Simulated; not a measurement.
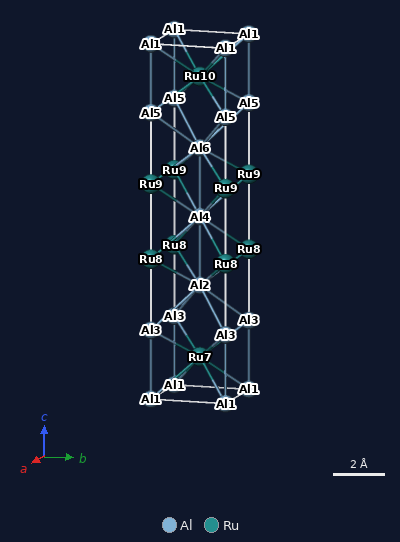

**Figure 1.** The structure as given in the input (ball-and-stick view of the cell of the calculation, seen slightly off an axis; atoms are numbered from 1 in the order of the input).

**Two runs on Al₃Ru₂**

System: Al₃Ru₂ (I4/mmm, 10 atoms in the cell).
Method of the first run: DFT PBEsol, scalar-relativistic, plane waves, PAW, no spin polarisation.

The structure derives from a Materials Project entry. Text and figures count atoms from 1; the logs count them from 0 in places.

Input, the first run:
```yaml
crystal:
  lattice:
    - [3.0733627982, 0.0, 0.0]
    - [0.0, 3.0733627982, 0.0]
    - [0.0, 0.0, 14.2516646835]
  atoms:
    - { symbol: Al, position: [0.0, 0.0, 0.0] }
    - { symbol: Al, position: [0.5, 0.5, 0.3062567814] }
    - { symbol: Al, position: [0.0, 0.0, 0.1937432186] }
    - { symbol: Al, position: [0.5, 0.5, 0.5] }
    - { symbol: Al, position: [0.0, 0.0, 0.8062567814] }
    - { symbol: Al, position: [0.5, 0.5, 0.6937432186] }
    - { symbol: Ru, position: [0.5, 0.5, 0.1056584131] }
    - { symbol: Ru, position: [0.0, 0.0, 0.3943415869] }
    - { symbol: Ru, position: [0.0, 0.0, 0.6056584131] }
    - { symbol: Ru, position: [0.5, 0.5, 0.8943415869] }
basis:
  ecutwfc: 420
kpoints:
  mp_grid: { grid: [12, 12, 4] }
hamiltonian:
  xc: pbesol
scf:
  occupations: { method: gaussian, width: 0.1 }
output:
  forces: true
  stress: true
  eigenvalues: true
```

Launched with:
```bash
dft run input.yaml --threads 1 --pin off --max-ram 2560MiB --backend cpu --events-out ev --progress --plain --runs-dir out
```

Hardware: 1 thread of Intel Xeon (Granite Rapids), 32 GiB of memory available, shared host.

Output, shortened to warnings, some set-up lines, iterations and results (the first run):
```
Basis set: ecut = 420 eV, 2615 PW (Γ), exchange–correlation on 48×48×192 points (8 copies of the dense FFT grid, shifted against one another)
Symmetry: 32 space group operations
k-points: 84 of 576
Initial density: superposition of atomic densities (neutral atoms: chi_scale 0, normalization atom), corrected by the library's trained network
[...]
SCF iter   1: F=—  HF=-26420.026699 eV  |F-HF|=—  |Δ(HF+E_count)|=         —  Δρ=4.38e-3  dr2=5.67e-2  ethr=1.77e-3  ⟨swp⟩=6.7  Hψ=16323  notcnv=0  defer=41
SCF iter   2: F=—  HF=-26420.020577 eV  |F-HF|=—  |Δ(HF+E_count)|=   6.12e-3  Δρ=2.28e-3  dr2=1.99e-2  ethr=6.91e-5  ⟨swp⟩=1.0  Hψ=4956  notcnv=0  defer=54
SCF iter   3: F=—  HF=-26420.017507 eV  |F-HF|=—  |Δ(HF+E_count)|=   3.07e-3  Δρ=4.04e-4  dr2=5.41e-4  ethr=2.43e-5  ⟨swp⟩=2.0  Hψ=5413  notcnv=0  defer=54
SCF iter   4: F=—  HF=-26420.017406 eV  |F-HF|=—  |Δ(HF+E_count)|=   1.01e-4  Δρ=1.14e-4  dr2=3.53e-5  ethr=6.60e-7  ⟨swp⟩=2.0  Hψ=6232  notcnv=0  defer=54
SCF iter   5: F=—  HF=-26420.017395 eV  |F-HF|=—  |Δ(HF+E_count)|=   1.12e-5  Δρ=2.91e-5  dr2=1.59e-6  ethr=4.30e-8  ⟨swp⟩=2.1  Hψ=6843  notcnv=0  defer=54
SCF iter   6: F=-26420.017394 eV  HF=-26420.017394 eV  |F-HF|=1.90e-8  |Δ(HF+E_count)|=   5.76e-7  Δρ=5.72e-6  dr2=3.41e-8  ethr=1.22e-10  ⟨swp⟩=9.3  Hψ=21728  notcnv=0
SCF 1 converged in 6 iterations: F = -26420.017394 eV  dr2 = 3.41e-8
SCF converged after 6 iterations
Free energy (F): -26420.017394 eV
Harris-Foulkes:  -26420.017394 eV  (|F-HF|=1.90e-8)
Internal energy: -26420.000265 eV  (E = F + TS)
E sigma→0 (E₀):  -26420.008829 eV
Entropy (-TS):   -0.017130 eV (-1.713 meV/atom)
Fermi energy:    14.747560 eV
--- Per-component energies (eV) ---
  E_band       = -531.354483
  E_kinetic    = 2224.966285
  E_local      = -8162.973936  (includes V_loc(G=0)·N_el)
  E_nonlocal   = 1446.094091
  E_hartree    = 3011.201989
  E_xc         = -1005.152844
  E_vxc        = -1143.771889  (∫ρ·V_xc dr)
  E_paw        = -16331.255336  (= ΣΔE_a)
  E_vpaw       = -918.072239  (= ΣTr[D̂ρ^β])
  E_aug_tail   = -0.000770  (compensation charges beyond the density's cutoff)
  E_ewald      = -7604.007762
  E_core_change = 1.128018  (= ΣΔE_core)
  E_smearing   = -0.017130  (= −TS)
  E_closure    = 0.000000  (closes the sum)
  Σ components = -26420.017394   (vs F -26420.017394, Δ=0.00e0)
--- Forces (eV/Å), atoms counted from 1 ---
  atom   1  Al     0.00000000     0.00000000    -0.00000000
  atom   2  Al     0.00000000     0.00000000    -0.03939476
  atom   3  Al    -0.00000000     0.00000000     0.03939476
  atom   4  Al    -0.00000000     0.00000000    -0.00000000
  atom   5  Al     0.00000000     0.00000000    -0.03939476
  atom   6  Al    -0.00000000     0.00000000     0.03939476
  atom   7  Ru     0.00000000    -0.00000000    -0.04911064
  atom   8  Ru     0.00000000    -0.00000000     0.04911064
  atom   9  Ru     0.00000000    -0.00000000    -0.04911064
  atom  10  Ru     0.00000000    -0.00000000     0.04911064
  max |Σ_I F_I| component: 6.94e-18 eV/Å
--- Stress (GPa, compression-positive) ---
       -0.067082       0.000000       0.000000
       -0.000000      -0.067082       0.000000
        0.000000       0.000000       0.278024
  P = ⅓ Tr σ = 0.0480 GPa (0.480 kbar)
```

For the second run the input was changed thus:
```diff
-    - [3.0733627982, 0.0, 0.0]
-    - [0.0, 3.0733627982, 0.0]
-    - [0.0, 0.0, 14.2516646835]
+    - [3.1655636821, 0.0, 0.0]
+    - [0.0, 3.1655636821, 0.0]
+    - [0.0, 0.0, 14.679214624]
-    - { symbol: Al, position: [0.5, 0.5, 0.3062567814] }
-    - { symbol: Al, position: [0.0, 0.0, 0.1937432186] }
+    - { symbol: Al, position: [0.5, 0.5, 0.3082128926] }
+    - { symbol: Al, position: [0.0, 0.0, 0.1917871074] }
-    - { symbol: Al, position: [0.0, 0.0, 0.8062567814] }
-    - { symbol: Al, position: [0.5, 0.5, 0.6937432186] }
-    - { symbol: Ru, position: [0.5, 0.5, 0.1056584131] }
-    - { symbol: Ru, position: [0.0, 0.0, 0.3943415869] }
-    - { symbol: Ru, position: [0.0, 0.0, 0.6056584131] }
-    - { symbol: Ru, position: [0.5, 0.5, 0.8943415869] }
+    - { symbol: Al, position: [0.0, 0.0, 0.8082128926] }
+    - { symbol: Al, position: [0.5, 0.5, 0.6917871074] }
+    - { symbol: Ru, position: [0.5, 0.5, 0.1055285151] }
+    - { symbol: Ru, position: [0.0, 0.0, 0.3944714849] }
+    - { symbol: Ru, position: [0.0, 0.0, 0.6055285151] }
+    - { symbol: Ru, position: [0.5, 0.5, 0.8944714849] }
-  ecutwfc: 420
+  ecutwfc: "400 eV"
+  mixing: { algorithm: broyden, beta: 0.7 }
```

How does the second run compare with the first run?

With the same functional and potentials, the second run lies 59.1 meV per atom higher (other lines of the input change too). The pressure goes from 0.05 to −13.88 GPa. The largest force goes from 0.049 to 0.005 eV/Å. The volume per atom goes from 13.46 to 14.71 Å³. The SCF takes 7 iterations against 6. The plane waves at Γ go from 2615 to 2679.

Output, shortened to warnings, some set-up lines, iterations and results (the second run):
```
Warning: basis.ecutwfc = 400 eV is below the records' recommended 420 eV, and the density's cutoff is lower with it unless basis.ecutrho_ratio is high enough to keep the records' density cutoff: compare with a run at a higher cutoff
Basis set: ecut = 400 eV, 2679 PW (Γ), exchange–correlation on 48×48×192 points (8 copies of the dense FFT grid, shifted against one another)
Symmetry: 32 space group operations
k-points: 84 of 576
Initial density: superposition of atomic densities (neutral atoms: chi_scale 0, normalization atom), corrected by the library's trained network
[...]
SCF iter   1: F=—  HF=-26419.434291 eV  |F-HF|=—  |Δ(HF+E_count)|=         —  Δρ=4.15e-3  dr2=4.63e-2  ethr=1.77e-3  ⟨swp⟩=6.5  Hψ=16001  notcnv=0  defer=27
SCF iter   2: F=—  HF=-26419.428577 eV  |F-HF|=—  |Δ(HF+E_count)|=   5.71e-3  Δρ=1.71e-3  dr2=9.85e-3  ethr=5.65e-5  ⟨swp⟩=2.1  Hψ=7153  notcnv=0  defer=41  κ⁻¹=1.0e0(r=1)
SCF iter   3: F=—  HF=-26419.426864 eV  |F-HF|=—  |Δ(HF+E_count)|=   1.71e-3  Δρ=1.04e-3  dr2=3.07e-3  ethr=1.20e-5  ⟨swp⟩=2.0  Hψ=5680  notcnv=0  defer=41  κ⁻¹=2.3e-1(r=2)
SCF iter   4: F=—  HF=-26419.426317 eV  |F-HF|=—  |Δ(HF+E_count)|=   5.46e-4  Δρ=1.92e-4  dr2=5.07e-5  ethr=3.75e-6  ⟨swp⟩=2.0  Hψ=5667  notcnv=0  defer=41  κ⁻¹=1.3e-3(r=3)
SCF iter   5: F=—  HF=-26419.426292 eV  |F-HF|=—  |Δ(HF+E_count)|=   2.51e-5  Δρ=7.08e-5  dr2=1.02e-5  ethr=6.18e-8  ⟨swp⟩=2.0  Hψ=7298  notcnv=0  defer=41  κ⁻¹=8.9e-5(r=4)
SCF iter   6: F=—  HF=-26419.426290 eV  |F-HF|=—  |Δ(HF+E_count)|=   1.80e-6  Δρ=1.54e-5  dr2=2.13e-7  ethr=1.25e-8  ⟨swp⟩=2.0  Hψ=5477  notcnv=0  defer=41  κ⁻¹=7.2e-6(r=5)
SCF iter   7: F=-26419.426290 eV  HF=-26419.426290 eV  |F-HF|=9.02e-9  |Δ(HF+E_count)|=   4.59e-8  Δρ=2.64e-6  dr2=1.11e-8  ethr=1.22e-10  ⟨swp⟩=9.8  Hψ=16752  notcnv=0
SCF 1 converged in 7 iterations: F = -26419.426290 eV  dr2 = 1.11e-8
SCF converged after 7 iterations
Stability not checked: this state was not tested for a lower state beside it, because the mixer in use, unlike msr1, does not test its closes by its own steps (another_mixer; see scf.mixing.algorithm and scf.lower_state_search)
Free energy (F): -26419.426290 eV
Harris-Foulkes:  -26419.426290 eV  (|F-HF|=9.02e-9)
Internal energy: -26419.407650 eV  (E = F + TS)
E sigma→0 (E₀):  -26419.416970 eV
Entropy (-TS):   -0.018640 eV (-1.864 meV/atom)
Fermi energy:    13.228220 eV
--- Per-component energies (eV) ---
  E_band       = -642.541754
  E_kinetic    = 2204.455253
  E_local      = -8503.362317  (includes V_loc(G=0)·N_el)
  E_nonlocal   = 1443.447392
  E_hartree    = 3130.678249
  E_xc         = -996.321008
  E_vxc        = -1132.334215  (∫ρ·V_xc dr)
  E_paw        = -16329.300552  (= ΣΔE_a)
  E_vpaw       = -916.113096  (= ΣTr[D̂ρ^β])
  E_aug_tail   = -0.000595  (compensation charges beyond the density's cutoff)
  E_ewald      = -7370.132089
  E_core_change = 1.128018  (= ΣΔE_core)
  E_smearing   = -0.018640  (= −TS)
  E_closure    = -0.000000  (closes the sum)
  Σ components = -26419.426290   (vs F -26419.426290, Δ=0.00e0)
--- Forces (eV/Å), atoms counted from 1 ---
  atom   1  Al     0.00000000    -0.00000000     0.00000000
  atom   2  Al    -0.00000000     0.00000000     0.00538781
  atom   3  Al     0.00000000     0.00000000    -0.00538781
  atom   4  Al     0.00000000    -0.00000000     0.00000000
  atom   5  Al    -0.00000000     0.00000000     0.00538781
  atom   6  Al     0.00000000     0.00000000    -0.00538781
  atom   7  Ru     0.00000000     0.00000000    -0.00413146
  atom   8  Ru    -0.00000000     0.00000000     0.00413146
  atom   9  Ru     0.00000000     0.00000000    -0.00413146
  atom  10  Ru    -0.00000000     0.00000000     0.00413146
  max |Σ_I F_I| component: 7.59e-19 eV/Å
--- Stress (GPa, compression-positive) ---
      -14.514445      -0.000000      -0.000000
       -0.000000     -14.514445       0.000000
       -0.000000       0.000000     -12.615203
  P = ⅓ Tr σ = -13.8814 GPa (-138.814 kbar)
```

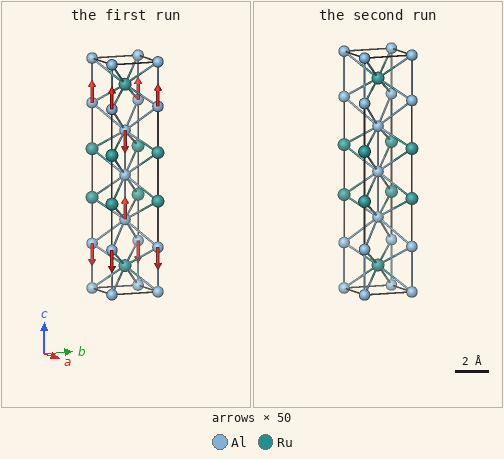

**Figure 2.** The two input geometries at one scale (ball-and-stick view of the cell of the calculation, seen slightly off an axis). The red arrows on the first give the shifts of the atoms relative to the cell, with their mean removed, magnified 50 times. The largest moves relative to the cell, 0.029 Å, are those of Al atoms. By element the largest moves are Al 0.029 Å, Ru 0.002 Å. (The mean shift of all atoms is removed.) The volume changes by +9.3 %, with a = b 3.073 → 3.166 Å (+3.0 %), c 14.252 → 14.679 Å (+3.0 %). Among the contacts that change: Al–Al 2.701 → 2.816 Å, Al–Ru 2.644 → 2.722 Å, Al–Ru 2.510 → 2.572 Å, Al–Al 2.761 → 2.815 Å.

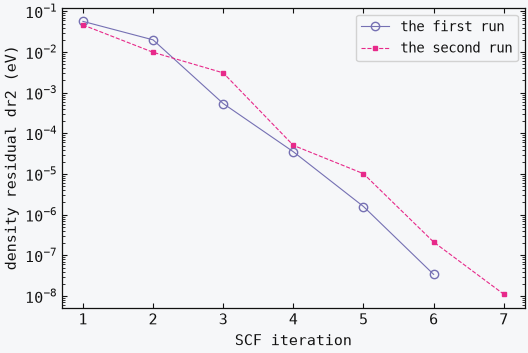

**Figure 3.** Convergence of the two runs: density residual dr2 against the SCF iteration. The first run takes 6 iterations in all, and the second run takes 7.

The two runs side by side:

| quantity | the first run | the second run |
| --- | --- | --- |
| outcome | converged | converged |
| free energy per atom (eV) | −2642.0017 | −2641.9426 |
| energy per atom, smearing taken to zero (eV) | −2642.0009 | −2641.9417 |
| gap on the mesh (eV) | 0.00 | 0.00 |
| pressure (GPa) | 0.05 | −13.88 |
| volume per atom (Å³) | 13.46 | 14.71 |
| largest force (eV/Å) | 0.049 | 0.005 |
| SCF iterations | 6 | 7 |
| irreducible k-points | 84 | 84 |
| plane waves at Γ | 2615 | 2679 |
| wall time (shared host) | 13 s | 14 s |

For the second run: These settings are looser than, or depart from, a standard set-up, so the numbers are not reference values for this system. Warnings: the cutoff is below the recommended one.
